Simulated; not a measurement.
## Single-point calculation, with input and output: BaSi2

The run: single-point calculation of BaSi2 (P-3m1, 3 atoms in the cell). Method and program: DFT PBEsol, scalar-relativistic, plane waves, PAW, no spin polarisation.

The structure derives from an entry of the Crystallography Open Database. It belongs to a series of runs on one base structure; here: bands on a fine mesh, Fermi surface. Figures and captions count atoms from 1; the log counts them from 0 in places.

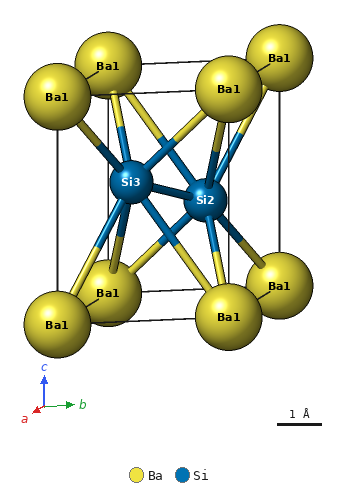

Fig. 1: The structure (ball-and-stick view of the cell of the calculation, seen slightly off an axis; atoms are numbered from 1 in the order of the input).

### The input
```yaml
crystal:
  lattice:
    - [4.0469970364, 0.0, 0.0]
    - [-2.0234985182, 3.5048022426, 0.0]
    - [0.0, 0.0, 5.3299988395]
  atoms:
    - { symbol: Ba, position: [0.0, 0.0, 0.0] }
    - { symbol: Si, position: [0.3333333333, 0.6666666667, 0.432] }
    - { symbol: Si, position: [0.6666666667, 0.3333333333, 0.568] }
basis:
  ecutwfc: 420
  ecutrho_ratio: 4
kpoints:
  mp_grid: { grid: [10, 10, 6] }
hamiltonian:
  xc: pbesol
scf:
  occupations: { method: gaussian, width: 0.05 }
output:
  forces: true
  stress: true
  eigenvalues: true
  eigenstates:
    nscf_kmesh: { grid: [18, 18, 12] }
    de_dk: true
    e_range: [-2.5, 2.5]
  write_density: true
  write_potential: true
  elf: true
  volumetric_format: npy
```

Hardware: 4 threads of Arm Neoverse N1, 24 GiB of memory available, shared host.

Launched with:
```bash
dft run input.yaml --threads 4 --pin off --max-ram 9216MiB --backend cpu --events-out ev --progress --plain --runs-dir out
```

### What the program printed
```
Engine: dft, aarch64-unknown-linux-gnu
Pseudopotentials: kind: paw
Pseudopotential: Ba, paw, valence charge 10, recommended cutoff 420 eV (normal), Ba.paw
Pseudopotential: Si, paw, valence charge 4, recommended cutoff 420 eV (normal), Si.paw
Functional definition: PBEsol
  exchange = pbesol_x
  correlation = pbesol_c
Crystal: 3 atoms, lattice volume = 75.600 Å³
Basis set: ecut = 420 eV, 1457 PW (Γ), exchange–correlation on 60×60×72 points (8 copies of the dense FFT grid, shifted against one another)
Bands: 13, of which v1, the nominal top of the filled ones, is band 9 counted from 1 (8 counted from 0)
Symmetry: 12 space group operations
Space group: P-3m1 (ITA 164), of the structure as read, at distance tolerance 4.2e-5 Å
k-points: 72 of 600
Non-local potential: Ba, projectors of the file, l = 0: 3, l = 1: 2, l = 2: 2, l = 3: 2
Non-local potential: Si, projectors of the file, l = 0: 2, l = 1: 2, l = 2: 2
PAW form: soft (Blöchl's): semilocal exchange-correlation on the pseudo side does not see the compensation charge
PAW frozen core: Ba, regenerated for the run's functional, and the local potential with it (the file was generated under x = pbe(κ = 0.804, μ = 0.2195149727645171), c = pbe(β = 0.06672455060314922))
PAW frozen core: Si, regenerated for the run's functional, and the local potential with it (the file was generated under x = pbe(κ = 0.804, μ = 0.2195149727645171), c = pbe(β = 0.06672455060314922))
PAW one-centre angular grid: Ba, 194 points (default); XC on 64 Gauss nodes
PAW one-centre angular grid: Si, 110 points (default); XC on 64 Gauss nodes
Initial density: superposition of atomic densities (neutral atoms: chi_scale 0, normalization atom), corrected by the library's trained network
Initial wavefunctions: pseudopotential atomic-orbital guess
Functional: x = pbesol(κ = 0.804, μ = 0.12345679012345678), c = pbesol(β = 0.046)
SCF iter   1: F=—  HF=-7106.891196 eV  |F-HF|=—  |Δ(HF+E_count)|=         —  Δρ=3.94e-3  dr2=3.63e-2  ethr=1.77e-3  ⟨swp⟩=7.1  Hψ=6946  notcnv=0
preconditioner: auto → Kerker (q_TF=auto, 2.148 Å⁻¹)  [metal: Δε(μ)=0.041 eV  Ē_g=9.832 eV  σ=0.050 eV  W_gap=0.43  n_scr=20 (ndim 8)  ℏωp=17.1 eV  f_vac=0.000  D(μ)=0.79/eV (n_scr^D=2)]
SCF iter   2: F=—  HF=-7106.884737 eV  |F-HF|=—  |Δ(HF+E_count)|=   6.46e-3  Δρ=2.45e-3  dr2=1.46e-2  ethr=2.01e-4  ⟨swp⟩=1.7  Hψ=1591  notcnv=0  defer=1
SCF iter   3: F=—  HF=-7106.881070 eV  |F-HF|=—  |Δ(HF+E_count)|=   3.67e-3  Δρ=3.10e-4  dr2=6.52e-5  ethr=8.12e-5  ⟨swp⟩=2.2  Hψ=1478  notcnv=0  defer=1
SCF iter   4: F=—  HF=-7106.881053 eV  |F-HF|=—  |Δ(HF+E_count)|=   1.64e-5  Δρ=1.18e-4  dr2=1.57e-5  ethr=3.62e-7  ⟨swp⟩=2.4  Hψ=1398  notcnv=0  defer=1
SCF iter   5: F=—  HF=-7106.881054 eV  |F-HF|=—  |Δ(HF+E_count)|=   7.39e-7  Δρ=1.87e-5  dr2=4.59e-7  ethr=8.72e-8  ⟨swp⟩=2.0  Hψ=1087  notcnv=0  defer=1
SCF iter   6: F=—  HF=-7106.881054 eV  |F-HF|=—  |Δ(HF+E_count)|=   2.56e-7  Δρ=4.68e-6  dr2=2.47e-8  ethr=2.55e-9  ⟨swp⟩=2.6  Hψ=1464  notcnv=0  defer=2
SCF iter   7: F=—  HF=-7106.881054 eV  |F-HF|=—  |Δ(HF+E_count)|=   4.41e-9  Δρ=8.97e-7  dr2=1.08e-9  ethr=1.37e-10  ⟨swp⟩=2.2  Hψ=1517  notcnv=0  defer=2
SCF iter   8: F=—  HF=-7106.881054 eV  |F-HF|=—  |Δ(HF+E_count)|=  5.55e-11  Δρ=1.39e-7  dr2=1.99e-11  ethr=6.01e-12  ⟨swp⟩=2.3  Hψ=1587  notcnv=0  defer=2
SCF iter   9: F=-7106.881054 eV  HF=-7106.881054 eV  |F-HF|=0.00e0  |Δ(HF+E_count)|=  9.09e-13  Δρ=2.32e-8  dr2=5.03e-13  ethr=1.00e-12  ⟨swp⟩=5.3  Hψ=3889  notcnv=0
the search or the solves at the SCF's close seem to have found levels that the self-consistency loop had missed (the run counts 1). By its estimate they hold under 1e-12 electrons; where the run keeps them, the occupations were computed again with them
SCF 1 converged in 9 iterations: F = -7106.881054 eV  dr2 = 5.03e-13
  greatest PAW one-centre occupation: 0.955 electrons in one spin orbital (limit 2), on the Ba atom at site 0 (counted from 0), in its partial waves of l = 0
```

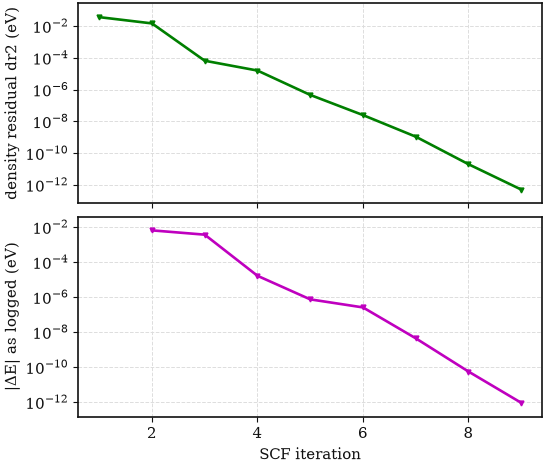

Fig. 2: Convergence of the self-consistent field: density residual dr2 and size of the energy change against the SCF iteration. The residual falls at every step.

```
NSCF: frozen V_eff on 394 k-points
SCF converged after 9 iterations
Free energy (F): -7106.881054 eV
Harris-Foulkes:  -7106.881054 eV  (|F-HF|=0.00e0)
Internal energy: -7106.879566 eV  (E = F + TS)
E sigma→0 (E₀):  -7106.880310 eV
Entropy (-TS):   -0.001488 eV (-0.496 meV/atom)
Fermi energy:    8.740486 eV
--- Per-component energies (eV) ---
  E_band       = -20.058014
  E_kinetic    = 249.138096
  E_local      = -288.518170  (includes V_loc(G=0)·N_el)
  E_nonlocal   = 109.989934
  E_hartree    = 90.476219
  E_xc         = -276.786792
  E_vxc        = -230.089379  (∫ρ·V_xc dr)
  E_paw        = -6137.992999  (= ΣΔE_a)
  E_vpaw       = -41.530942  (= ΣTr[D̂ρ^β])
  E_aug_tail   = 0.000011  (compensation charges beyond the density's cutoff)
  E_ewald      = -853.400419
  E_core_change = 0.214554  (= ΣΔE_core)
  E_smearing   = -0.001488  (= −TS)
  E_closure    = 0.000000  (closes the sum)
  Σ components = -7106.881054   (vs F -7106.881054, Δ=0.00e0)
--- Forces (eV/Å), atoms counted from 1 ---
  atom   1  Ba    -0.00000000    -0.00000000     0.00000000
  atom   2  Si    -0.00000000     0.00000000     0.11780042
  atom   3  Si    -0.00000000     0.00000000    -0.11780042
  max |Σ_I F_I| component: 1.85e-17 eV/Å
--- Stress (GPa, compression-positive) ---
       -1.158612       0.000000       0.000000
        0.000000      -1.158612       0.000000
        0.000000       0.000000      -1.615045
  P = ⅓ Tr σ = -1.3108 GPa (-13.108 kbar)
--- Band table (eV; the first three rows and the last of 72) ---
  k-point 0: bands = ["-18.9667", "-4.4860", "-3.7938", "-3.7938", "-2.1585", "5.8059", "7.0428", "7.0428", "7.5379", "9.1227", "10.7631", "10.7631", "12.1492"]
  k-point 1: bands = ["-18.9659", "-4.6278", "-3.7920", "-3.7920", "-1.8901", "5.2305", "7.0914", "7.0914", "8.0899", "9.1790", "10.3643", "10.3643", "11.8144"]
  k-point 2: bands = ["-18.9642", "-4.8566", "-3.7884", "-3.7884", "-1.3736", "4.3943", "7.1993", "7.1993", "8.9232", "9.4086", "9.8464", "9.8464", "11.2747"]
  k-point 71: bands = ["-18.8517", "-4.5692", "-4.3826", "-4.3156", "0.3000", "1.0841", "4.8164", "7.1857", "7.4343", "10.6449", "11.7425", "11.7845", "12.6381"]
--- Fermi surface from the table of eigenstates, both spin states counted (twice the sheets' area in a run without spin) ---
  How far the three rows differ hints at the mesh's error and does not bound it.
  reading                E - E_F (eV)   area (Å⁻²)  resistivity times mean free path along x, y, z (Ω·m²), under one mean free path over the surface
  by tetrahedra               -0.0062       10.608  2.6889e-15  2.6889e-15  3.3656e-15
  by the states' slopes       -0.0102       11.887  2.3821e-15  2.3821e-15  3.0592e-15
  on every second point        0.0185        8.321  3.4109e-15  3.4109e-15  4.3443e-15
```

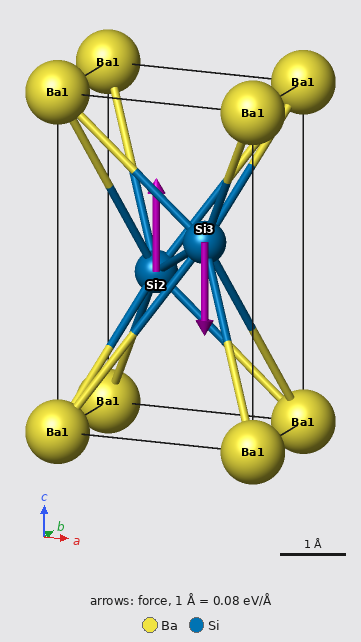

Fig. 3: Forces on the atoms as pink arrows (ball-and-stick view of the cell of the calculation, seen slightly off an axis; atoms are numbered from 1 in the order of the input). The largest act on Si2, Si3 (0.12 eV/Å). The geometry is not a stationary point of this energy.

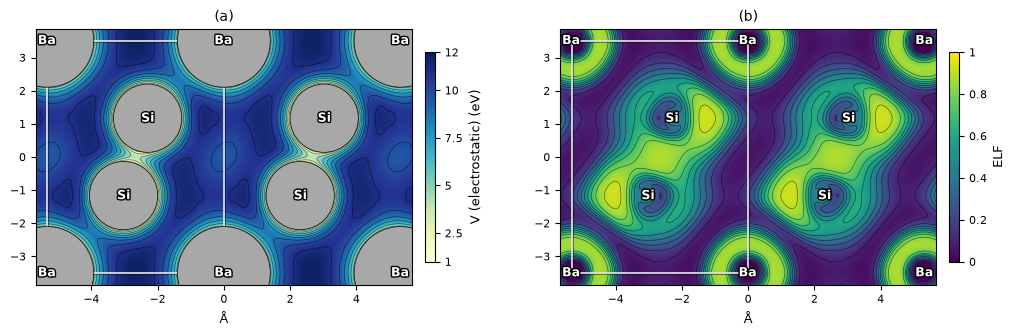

Fig. 4: (a) electrostatic potential energy of an electron; (b) electron localisation function on the (110) plane of the conventional cell. Grey discs, where drawn, cover atomic cores. The section cuts through Ba and Si sites. Si–Si (2.45 Å): the ELF peaks at about 0.90 between the atoms, which marks localised, shared-pair bonding. Ba–Si (3.28 Å): the ELF peaks at about 0.80 in the valence shell of Si, 1.0 Å from its nucleus, and drops to about 0.15 between the two atoms (no shared pair; the contact is polar). The strong features right at Ba lie inside the PAW spheres (semicore, d or f shells) and say nothing about bonding. Outside the cores the potential energy rises away from the atoms and is highest about 2.4 Å from the nearest atoms; outside the discs it spans about 10 eV, and its zero is arbitrary. In a PAW calculation such maps are meaningful between the atoms, not at the nuclei.

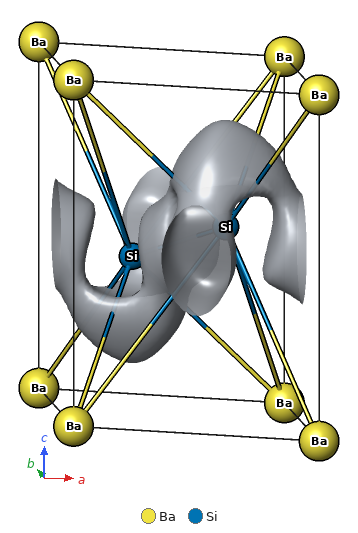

Fig. 5: Isosurface of the electron localisation function at 0.75 (grey), seen at an oblique angle. Core shells and regions of very low density are left out. Sticks mark near contacts. The outline is the cell set on symmetry axes. Ba–Si (3.28 Å): the ELF peaks at about 0.80 in the valence shell of Si, 1.0 Å from its nucleus, and drops to about 0.15 between the two atoms (no shared pair; the contact is polar).

### Summary

| quantity | value |
| --- | --- |
| outcome | converged |
| space group (tolerance 0.01 Å) | P-3m1 (164) |
| electrons treated | 18 |
| free energy | −7106.8811 eV |
| Fermi energy | 8.740 eV |
| gap on the k-point mesh | none (metallic) |
| pressure | −1.31 GPa |
| largest force (length of the vector) | 0.118 eV/Å |
| wall time | 8.1 s (CPU time 30 s) |
| peak memory | 0.49 GiB |
